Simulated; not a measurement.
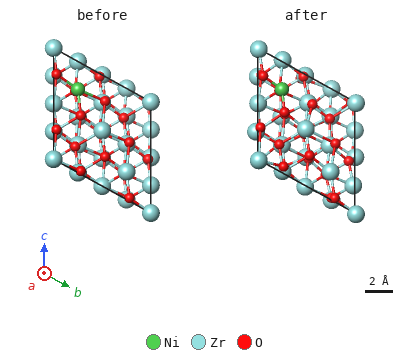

The structure of a defect cell of composition Zr15NiO32 before (left) and after (right) a relaxation, at one scale.

Style: ball-and-stick. Shown: the cell of the calculation, along the a axis.

Case: Ni on a Zr site (a), charge +0, atoms relaxed at the host's cell.

The calculation used DFT PBE, scalar-relativistic, plane waves, PAW. (plane-wave cutoff 420 eV; k-point mesh 2 × 2 × 2; occupations gaussian; smearing width 0.01 eV; mesh shifted by (0.5, 0.5, 0.5); collinear spin; atoms relaxed in a fixed cell; force threshold 0.025 eV/Å; at most 45 steps)

> What changed between the two?

The energy falls by 1.079 eV per cell of the calculation in 8 accepted moves (9 points after the start). The largest force component goes from 0.66 to 0.014 eV/Å. 1 step only repeated the SCF at the same geometry. The largest moves, 0.36 Å, are those of O atoms. Largest moves by element: O 0.36 Å, Zr 0.13 Å. Ni stays in place. The cell doesn't change. Some distances before and after: Ni–O 2.431 → 2.763 Å, Ni–O 2.077 → 1.821 Å, O–Zr 2.431 → 2.686 Å, O–Zr 2.431 → 2.180 Å. Bond angles that change, for instance: Zr–O–Zr 121.3° → 132.9°, Zr–O–Zr 109.1° → 117.4°, Zr–O–Zr 109.1° → 101.1°.

Timing: a run of the PBE relaxation behind this (48 atoms in its input) took 11 min of wall time on 4 threads of Arm Neoverse V1, with a peak memory of 3 GiB. Command: `dft run input.yaml --threads 4 --pin off --max-ram 6144MiB --backend cpu --events-out ev --progress --plain --runs-dir out`. The machine was shared, so the time is rough. The program was a development build.
